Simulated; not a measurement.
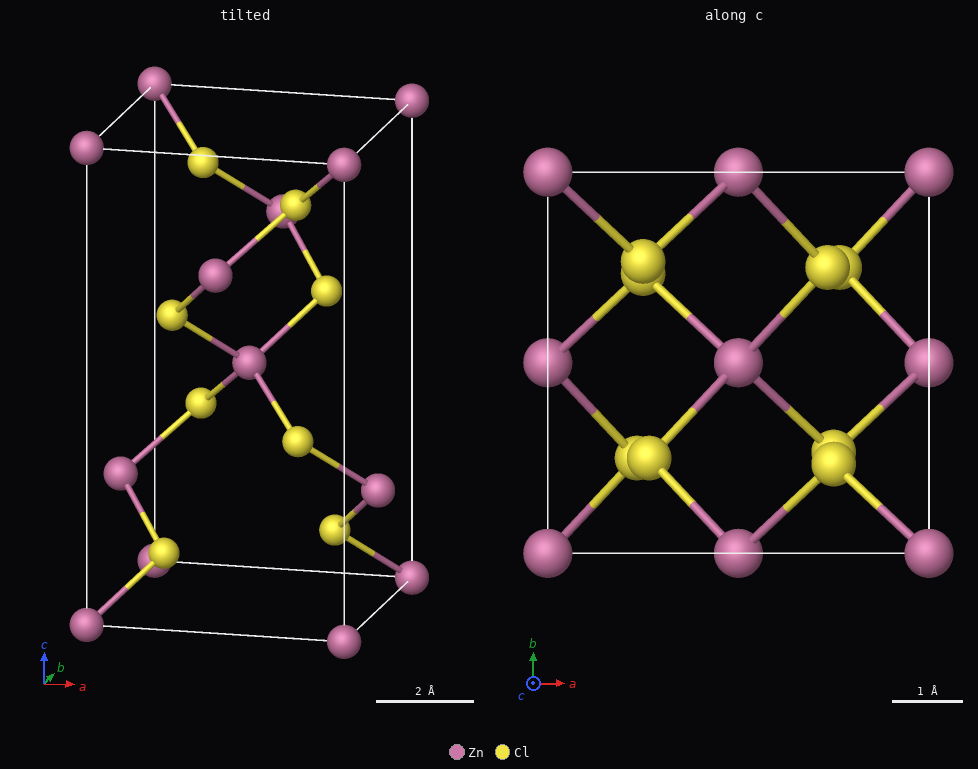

This ball-and-stick model is shown slightly off an axis and along the c axis. One conventional unit cell is framed, with atoms on its boundary repeated. Cell: a = 5.51 Å, b = 5.51 Å, c = 10.19 Å, α = 90.00°, β = 90.00°, γ = 90.00°.

Starting structure: a structure as deposited in the Crystallography Open Database. Earlier steps of the study may have refined or changed the cell and positions. The program was used for an electronic-structure calculation on it.

> What can be read from this drawing?

The formula is ZnCl$_{2}$. Its lattice is body-centred tetragonal, its space group I-42d (No. 122). The cell comprises 4 formula units: 4 Zn, 8 Cl. Zn is linked to four Cl in a tetrahedral arrangement at about 2.3 Å. Each Cl atom is coordinated by two Zn in a bent arrangement at about 2.3 Å. The bonds build a three-dimensional framework.

Electronic-structure method: unnamed code, DFT r2SCAN, scalar-relativistic, plane waves, PAW. Parameters: E_cut = 500 eV, k-points about 0.27 Å⁻¹ apart, Gaussian smearing of 0.02 eV, no spin polarisation.

> Classify it as metallic or gapped, with the value.

An insulator at this level, with a gap of 4.73 eV, direct.

> Predict the Bader charges.

Zn +1.18 e; Cl -0.59 e.

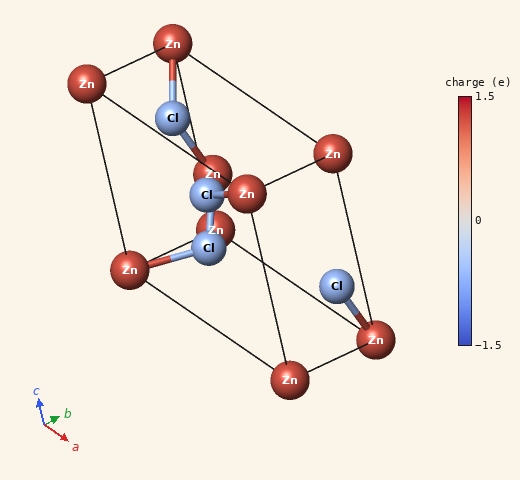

The atoms coloured by those charges. The run's cell of 6 atoms is drawn in a reduced setting, so axes and origin can differ from the first picture.

> Does this geometry sit at a stationary point of the energy?

Yes. All forces vanish to within 0.01 eV/Å. The pressure is 0.0 GPa, close to zero.

The r2SCAN single point behind this (6 atoms in its input) took 3.5 min of wall time on one thread (processor not recorded). The program was a development build.
